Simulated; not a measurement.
**Zr$_{16}$O$_{31}$: single-point calculation (part 2 of 2)**

The same run, continued: Zr$_{16}$O$_{31}$ (defect cell, 47 atoms in the cell); DFT PBE, scalar-relativistic, plane waves, PAW, spin-polarised; cutoff 420 eV, 2×2×1 k-mesh, Gaussian smearing of 0.05 eV, collinear spins. The structure derives from a Materials Project entry.

**Output, continued**
```
  k-point 0 ↑: bands = ["-40.6778", "-40.6724", "-40.6582", "-40.6526", "-40.6446", "-40.6316", "-40.6235", "-40.6210", "-40.6138", "-40.6082", "-40.6071", "-40.6022", "-40.5988", "-40.5918", "-40.4368", "-40.3834", "-19.2439", "-19.2420", "-19.2235", "-19.1993", "-19.1935", "-19.1764", "-19.1621", "-19.1510", "-19.1303", "-19.1167", "-19.1125", "-19.0959", "-19.0784", "-19.0536", "-18.9880", "-18.9596", "-18.9575", "-18.9497", "-18.9275", "-18.8898", "-18.8858", "-18.8527", "-18.8487", "-18.8318",
      "-18.8260", "-18.8155", "-18.8028", "-18.7595", "-18.7455", "-18.7419", "-18.7125", "-18.7046", "-18.6985", "-18.6877", "-18.6843", "-18.6818", "-18.6749", "-18.6668", "-18.6579", "-18.6450", "-18.6363", "-18.6184", "-18.5910", "-18.5720", "-18.5671", "-18.5351", "-18.4992", "-18.3170", "-10.4174", "-10.2263", "-10.0911", "-10.0376", "-9.7729", "-9.7172", "-9.6825", "-9.6644", "-9.6470", "-9.6165", "-9.4565", "-9.4419", "-9.3736", "-9.3481", "-9.2904", "-9.2162",
      "-9.2078", "-9.1888", "-9.1434", "-8.7515", "-8.7323", "-8.7235", "-8.7032", "-8.5962", "-8.5624", "-8.5570", "-8.5455", "-8.5391", "-8.5141", "-8.4713", "-8.4616", "2.4959", "2.5069", "2.5706", "2.5864", "2.6054", "2.6663", "2.6999", "2.7445", "2.8884", "2.8968", "2.9279", "2.9480", "2.9795", "2.9972", "3.0179", "3.0355", "3.0487", "3.0897", "3.2233", "3.2394", "3.2945", "3.3118", "3.3303", "3.3933", "3.4394",
      "3.4758", "3.5416", "3.6052", "3.6364", "3.6749", "3.7139", "3.8131", "3.8793", "3.9022", "3.9649", "3.9957", "4.0419", "4.2589", "4.3212", "4.4009", "4.4226", "4.4355", "4.4606", "4.4801", "4.4997", "4.5304", "4.6114", "4.6310", "4.6618", "4.6922", "4.7022", "4.7351", "4.8448", "4.8581", "4.9428", "4.9694", "5.0028", "5.0645", "5.0724", "5.1879", "5.1906", "5.1948", "5.2128", "5.2254", "5.2471",
      "5.2695", "5.2746", "5.3314", "5.3517", "5.3654", "5.3923", "5.4139", "5.4695", "5.4913", "5.5239", "5.5399", "5.5431", "5.6367", "5.6545", "5.7103", "5.7352", "5.8317", "5.8830", "5.9120", "5.9432", "5.9662", "5.9923", "6.1119", "6.1331", "6.1473", "6.1582", "6.2293", "6.2329", "9.2678", "10.5075", "10.8294", "10.9321", "10.9929", "11.0099", "11.0672", "11.1073", "11.1675", "11.2093", "11.3838", "11.4147",
      "11.4590", "11.5193", "11.5331", "11.5737", "11.6798", "11.6977", "11.7281", "11.7590", "11.8137", "11.8304", "11.8827", "11.9163", "11.9461", "11.9789", "12.0754", "12.1407", "12.2169", "12.2863", "12.5096", "12.5320", "12.5929", "12.6270", "12.7056", "12.7957", "12.8620", "12.9466", "12.9933", "13.0272", "13.0828", "13.1799", "13.2409", "13.2563", "13.2697", "13.2794", "13.3548", "13.4286", "13.4618"]
  k-point 1 ↑: bands = ["-40.6767", "-40.6730", "-40.6579", "-40.6512", "-40.6459", "-40.6306", "-40.6266", "-40.6223", "-40.6117", "-40.6101", "-40.6065", "-40.6011", "-40.5986", "-40.5913", "-40.4369", "-40.3833", "-19.2402", "-19.2317", "-19.2121", "-19.2078", "-19.1990", "-19.1899", "-19.1770", "-19.1511", "-19.1269", "-19.1229", "-19.1043", "-19.0913", "-19.0623", "-19.0535", "-19.0137", "-18.9606", "-18.9533", "-18.9413", "-18.9278", "-18.9220", "-18.8902", "-18.8334", "-18.8256", "-18.8197",
      "-18.8182", "-18.8050", "-18.7923", "-18.7590", "-18.7510", "-18.7434", "-18.7184", "-18.7077", "-18.6965", "-18.6872", "-18.6828", "-18.6794", "-18.6745", "-18.6623", "-18.6591", "-18.6493", "-18.6459", "-18.6406", "-18.5870", "-18.5769", "-18.5702", "-18.5322", "-18.4970", "-18.3195", "-10.3079", "-10.2829", "-10.0833", "-10.0556", "-9.7621", "-9.7378", "-9.7127", "-9.6872", "-9.6601", "-9.5903", "-9.4638", "-9.4380", "-9.3725", "-9.3000", "-9.2845", "-9.2684",
      "-9.2126", "-9.1866", "-9.1674", "-8.7582", "-8.7405", "-8.7153", "-8.7047", "-8.6005", "-8.5921", "-8.5678", "-8.5297", "-8.4934", "-8.4864", "-8.4712", "-8.4626", "2.4708", "2.5296", "2.5383", "2.5724", "2.5799", "2.6169", "2.6697", "2.7267", "2.9197", "2.9453", "2.9603", "2.9806", "2.9901", "2.9979", "3.0116", "3.0444", "3.0839", "3.1343", "3.1595", "3.1946", "3.2068", "3.3678", "3.4135", "3.4563", "3.4932",
      "3.5443", "3.5517", "3.6442", "3.6598", "3.6937", "3.7750", "3.7846", "3.8273", "3.8338", "4.0079", "4.0206", "4.0913", "4.1816", "4.2392", "4.3065", "4.3365", "4.3724", "4.4601", "4.4858", "4.5163", "4.5197", "4.5488", "4.6320", "4.6799", "4.7138", "4.7503", "4.7937", "4.8129", "4.8397", "4.8759", "4.9080", "4.9515", "4.9973", "5.0452", "5.0758", "5.1273", "5.1818", "5.1998", "5.2283", "5.2711",
      "5.2889", "5.3498", "5.3618", "5.3745", "5.4842", "5.4963", "5.5258", "5.5579", "5.6063", "5.6329", "5.6430", "5.6509", "5.6804", "5.6909", "5.6945", "5.7291", "5.7718", "5.7983", "5.8287", "5.8545", "5.8714", "5.8903", "6.0419", "6.0713", "6.1472", "6.1832", "6.1916", "6.2204", "9.3045", "10.4786", "10.7921", "10.8970", "10.9309", "11.1051", "11.1665", "11.2146", "11.2726", "11.3015", "11.3456", "11.3654",
      "11.4340", "11.5213", "11.5624", "11.6060", "11.6438", "11.7183", "11.7403", "11.7836", "11.8268", "11.8331", "11.8745", "11.9149", "11.9292", "11.9827", "12.0463", "12.0853", "12.3026", "12.3328", "12.3686", "12.4761", "12.5991", "12.6507", "12.6917", "12.7969", "12.8768", "12.9437", "12.9953", "13.0087", "13.0696", "13.1346", "13.2454", "13.2581", "13.3029", "13.3467", "13.3649", "13.4574", "13.5092"]
  k-point 2 ↑: bands = ["-40.6760", "-40.6715", "-40.6600", "-40.6538", "-40.6442", "-40.6306", "-40.6215", "-40.6214", "-40.6178", "-40.6090", "-40.6066", "-40.6009", "-40.5988", "-40.5915", "-40.4368", "-40.3834", "-19.2324", "-19.2164", "-19.1987", "-19.1904", "-19.1778", "-19.1753", "-19.1566", "-19.1271", "-19.0920", "-19.0510", "-19.0427", "-19.0242", "-19.0073", "-19.0028", "-18.9856", "-18.9730", "-18.9651", "-18.9480", "-18.9339", "-18.9307", "-18.9195", "-18.9078", "-18.9030", "-18.8900",
      "-18.8708", "-18.8338", "-18.7996", "-18.7826", "-18.7748", "-18.7637", "-18.7426", "-18.7179", "-18.7143", "-18.7081", "-18.6978", "-18.6916", "-18.6828", "-18.6753", "-18.6629", "-18.6533", "-18.6295", "-18.6232", "-18.6090", "-18.5774", "-18.5637", "-18.5324", "-18.4958", "-18.3148", "-10.0776", "-10.0682", "-9.8772", "-9.8453", "-9.7686", "-9.7611", "-9.7301", "-9.6897", "-9.4936", "-9.4757", "-9.4480", "-9.4355", "-9.4307", "-9.4112", "-9.3887", "-9.2070",
      "-9.1710", "-9.1320", "-9.0397", "-9.0288", "-9.0158", "-8.9919", "-8.9659", "-8.5972", "-8.5838", "-8.5595", "-8.5441", "-8.5203", "-8.5136", "-8.4980", "-8.4909", "2.4018", "2.4424", "2.4773", "2.4954", "2.6330", "2.6645", "2.7290", "2.7529", "2.7767", "2.7855", "2.8104", "2.8249", "2.8872", "2.9101", "2.9371", "2.9400", "2.9970", "3.0583", "3.0703", "3.1063", "3.2119", "3.2918", "3.3141", "3.3438", "3.4246",
      "3.5053", "3.5588", "3.6203", "3.7208", "3.7866", "3.8188", "3.9457", "4.1156", "4.1267", "4.1606", "4.1698", "4.1977", "4.2809", "4.2875", "4.3180", "4.3336", "4.4331", "4.4759", "4.5149", "4.5239", "4.5378", "4.5853", "4.6651", "4.7229", "4.7339", "4.7662", "4.7863", "4.8246", "4.8771", "4.9232", "4.9768", "5.0193", "5.0545", "5.0966", "5.1169", "5.1347", "5.1827", "5.2171", "5.2546", "5.3470",
      "5.3523", "5.3801", "5.3985", "5.4188", "5.4600", "5.5064", "5.5130", "5.5326", "5.5375", "5.5874", "5.6330", "5.6388", "5.6825", "5.7091", "5.7353", "5.7817", "5.8513", "5.8986", "5.9214", "5.9375", "6.0337", "6.0617", "6.1190", "6.1337", "6.1967", "6.2094", "6.2912", "6.3057", "9.3132", "10.6818", "10.9377", "10.9921", "11.1316", "11.1519", "11.2314", "11.2445", "11.2844", "11.3249", "11.3320", "11.3810",
      "11.3995", "11.4444", "11.4567", "11.5757", "11.5934", "11.6371", "11.6907", "11.7051", "11.7696", "11.8310", "11.8726", "11.9740", "12.0280", "12.0613", "12.0794", "12.1206", "12.1773", "12.2143", "12.2402", "12.2846", "12.3397", "12.4375", "12.5214", "12.5593", "12.5751", "12.6524", "12.7094", "12.7452", "12.7603", "12.8948", "13.0002", "13.0339", "13.0425", "13.0581", "13.0748", "13.1165", "13.1674"]
  k-point 3 ↓: bands = ["-40.6755", "-40.6717", "-40.6594", "-40.6523", "-40.6458", "-40.6305", "-40.6239", "-40.6224", "-40.6162", "-40.6113", "-40.6056", "-40.5998", "-40.5978", "-40.5912", "-40.4369", "-40.3833", "-19.2317", "-19.2241", "-19.2091", "-19.2047", "-19.1769", "-19.1501", "-19.1322", "-19.1204", "-19.1073", "-19.0697", "-19.0446", "-19.0150", "-19.0068", "-19.0052", "-19.0010", "-18.9742", "-18.9582", "-18.9474", "-18.9385", "-18.9241", "-18.9079", "-18.8993", "-18.8930", "-18.8886",
      "-18.8694", "-18.8432", "-18.8015", "-18.7814", "-18.7755", "-18.7683", "-18.7558", "-18.7171", "-18.7063", "-18.6951", "-18.6893", "-18.6879", "-18.6827", "-18.6743", "-18.6625", "-18.6596", "-18.6350", "-18.6332", "-18.6083", "-18.5867", "-18.5680", "-18.5283", "-18.4937", "-18.3170", "-9.9980", "-9.9741", "-9.9276", "-9.9012", "-9.7655", "-9.7527", "-9.7440", "-9.7066", "-9.4974", "-9.4749", "-9.4729", "-9.4517", "-9.4338", "-9.4290", "-9.4235", "-9.2011",
      "-9.1081", "-9.0979", "-9.0900", "-9.0576", "-9.0055", "-8.9995", "-8.9923", "-8.6052", "-8.5988", "-8.5683", "-8.5526", "-8.4920", "-8.4850", "-8.4823", "-8.4700", "2.4139", "2.4590", "2.4675", "2.4711", "2.6343", "2.6712", "2.6959", "2.7286", "2.7474", "2.7582", "2.7623", "2.7823", "2.8372", "2.8610", "2.9155", "2.9630", "3.0943", "3.1380", "3.1888", "3.2149", "3.2332", "3.2808", "3.2963", "3.4073", "3.5106",
      "3.5440", "3.5766", "3.6045", "3.6534", "3.7900", "3.8948", "3.9344", "3.9919", "4.0197", "4.0738", "4.1214", "4.1768", "4.2352", "4.2805", "4.3049", "4.3752", "4.4279", "4.5034", "4.5289", "4.5470", "4.5714", "4.6527", "4.6835", "4.7037", "4.7175", "4.7286", "4.7913", "4.8070", "4.8628", "4.9411", "4.9778", "5.0144", "5.0400", "5.0747", "5.1329", "5.1654", "5.1858", "5.2123", "5.2485", "5.2651",
      "5.3433", "5.3670", "5.3902", "5.4088", "5.4440", "5.4617", "5.5009", "5.5539", "5.5816", "5.6485", "5.6618", "5.7159", "5.7505", "5.7925", "5.8129", "5.8300", "5.8441", "5.8614", "5.9017", "5.9179", "6.0718", "6.0909", "6.1019", "6.1067", "6.1503", "6.1529", "6.2007", "6.2065", "9.3275", "10.6851", "10.9798", "11.0488", "11.1478", "11.1604", "11.1794", "11.2098", "11.2422", "11.2649", "11.3369", "11.3761",
      "11.4145", "11.4341", "11.5356", "11.5441", "11.5646", "11.6278", "11.6784", "11.7047", "11.7954", "11.8398", "11.8716", "11.9446", "11.9792", "12.0125", "12.1197", "12.1676", "12.1924", "12.2508", "12.2964", "12.3401", "12.4021", "12.4288", "12.5220", "12.5328", "12.5817", "12.6501", "12.6900", "12.7246", "12.7684", "12.8804", "12.9107", "12.9574", "12.9804", "13.0304", "13.1137", "13.1545", "13.1957"]
--- Löwdin populations: 47 sites ---
  site symbol       q [e]    m [muB]
     0     Zr     10.5268     0.0000
     1     Zr     10.6825    -0.0000
     2     Zr     10.5346     0.0000
     3     Zr     10.5353     0.0000
     4     Zr     10.7812     0.0000
     5     Zr     10.5615     0.0000
     6     Zr     10.5619     0.0000
     7     Zr     10.5569     0.0000
     8     Zr     10.5532     0.0000
     9     Zr     10.5519    -0.0000
    10     Zr     10.5586     0.0000
    11     Zr     10.5595    -0.0000
    12     Zr     10.8496     0.0000
    13     Zr     10.5348     0.0000
    14     Zr     10.5396     0.0000
    15     Zr     10.5365     0.0000
    16      O      6.6849    -0.0000
    17      O      6.6815    -0.0000
    18      O      6.6850     0.0000
    19      O      6.6844    -0.0000
    20      O      6.6891    -0.0000
    21      O      6.6831    -0.0000
    22      O      6.6900    -0.0000
    23      O      6.6051    -0.0000
    24      O      6.6286    -0.0000
    25      O      6.6102     0.0000
    26      O      6.6134    -0.0000
    27      O      6.7116     0.0000
    28      O      6.7122     0.0000
    29      O      6.7072    -0.0000
    30      O      6.7096    -0.0000
    31      O      6.7143    -0.0000
    32      O      6.7145     0.0000
    33      O      6.7110    -0.0000
    34      O      6.7095    -0.0000
    35      O      6.6065    -0.0000
    36      O      6.6179     0.0000
    37      O      6.6119    -0.0000
    38      O      6.6140     0.0000
    39      O      6.6932    -0.0000
    40      O      6.6861    -0.0000
    41      O      6.6924    -0.0000
    42      O      6.6868    -0.0000
    43      O      6.6799    -0.0000
    44      O      6.6749     0.0000
    45      O      6.6851    -0.0000
    46      O      6.6839    -0.0000
  spilling = 0.004492 (of n_electrons = 378.000000)
--- Bader charges: 47 sites ---
  site symbol  charge [e]  shift [e]    m [muB]
     0     Zr      2.5881     0.0010     0.0000
     1     Zr      2.3884     0.0012     0.0000
     2     Zr      2.5882     0.0011     0.0000
     3     Zr      2.5857     0.0011     0.0000
     4     Zr      2.1631     0.0014     0.0000
     5     Zr      2.5624     0.0016     0.0000
     6     Zr      2.5679     0.0016     0.0000
     7     Zr      2.5681     0.0015     0.0000
     8     Zr      2.5677     0.0015     0.0000
     9     Zr      2.5723     0.0014     0.0000
    10     Zr      2.5665     0.0016     0.0000
    11     Zr      2.5681     0.0016     0.0000
    12     Zr      1.9349     0.0008     0.0000
    13     Zr      2.5841     0.0011     0.0000
    14     Zr      2.5878     0.0011     0.0000
    15     Zr      2.5858     0.0011     0.0000
    16      O     -1.3029     0.0005     0.0000
    17      O     -1.3080     0.0006     0.0000
    18      O     -1.3019     0.0005     0.0000
    19      O     -1.3030     0.0004     0.0000
    20      O     -1.2958     0.0003     0.0000
    21      O     -1.3017     0.0004     0.0000
    22      O     -1.2965     0.0003     0.0000
    23      O     -1.2205     0.0018     0.0000
    24      O     -1.2113     0.0018     0.0000
    25      O     -1.2155     0.0018     0.0000
    26      O     -1.2172     0.0018     0.0000
    27      O     -1.3372     0.0000     0.0000
    28      O     -1.3378     0.0000     0.0000
    29      O     -1.3506     0.0001     0.0000
    30      O     -1.3350     0.0000     0.0000
    31      O     -1.3345     0.0000     0.0000
    32      O     -1.3389     0.0000     0.0000
    33      O     -1.3415     0.0000     0.0000
    34      O     -1.3406     0.0000     0.0000
    35      O     -1.2209     0.0018     0.0000
    36      O     -1.2201     0.0017     0.0000
    37      O     -1.2163     0.0018     0.0000
    38      O     -1.2182     0.0018     0.0000
    39      O     -1.2876     0.0003     0.0000
    40      O     -1.3008     0.0003     0.0000
    41      O     -1.2979     0.0003     0.0000
    42      O     -1.3011     0.0003     0.0000
    43      O     -1.2990     0.0006     0.0000
    44      O     -1.3218     0.0005     0.0000
    45      O     -1.3025     0.0006     0.0000
    46      O     -1.3023     0.0006     0.0000
  estimated error of the sums over rays = 5.4e-4 e
```

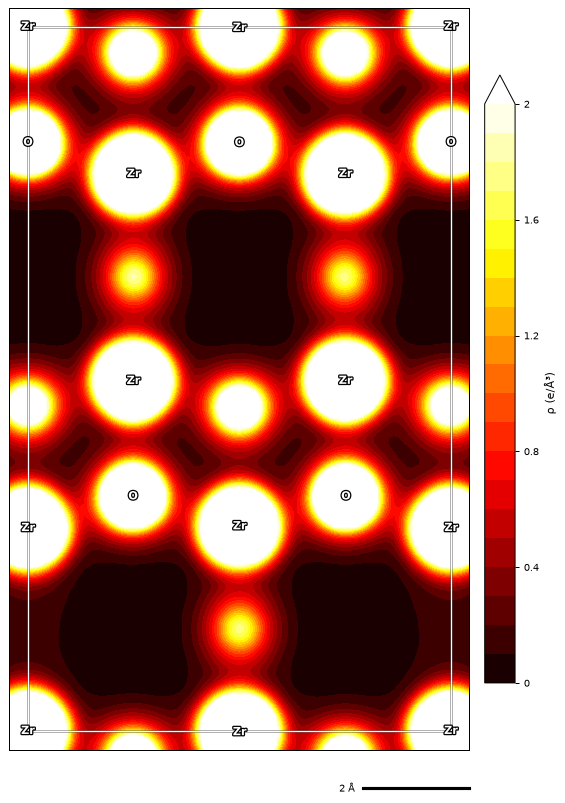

**Figure 1.** Valence electron density on the (011) plane of the calculation cell. Atoms in the plane: Zr and O. Zr–O (2.07 Å): ρ is about 0.72 e/Å³ halfway. Zr–O (2.18 Å): ρ is about 0.57 e/Å³ halfway. Away from the nuclei the density in this plane falls to 0.01 e/Å³ at its lowest. The plotted fields are those of the smooth pseudo-waves, so they aren't physical inside the PAW spheres.

**Results in brief**

| quantity | value |
| --- | --- |
| outcome | converged |
| electrons treated | 378 |
| free energy | −84610.7984 eV |
| Fermi energy | 9.903 eV |
| gap on the k-point mesh | 1.15 eV |
| net moment of the cell | 0.00 μB |
| integrated absolute moment | 0.00 μB |
| largest force (length of the vector) | 0.031 eV/Å |
| hardware | 4 threads of Intel Xeon @ 2.50GHz (Skylake/Cascade Lake), 32 GiB of memory available, shared host |
| wall time | 3.3 min (CPU time 13 min) |
| peak memory | 3.6 GiB |

The program warns: starting moments were lost or changed.
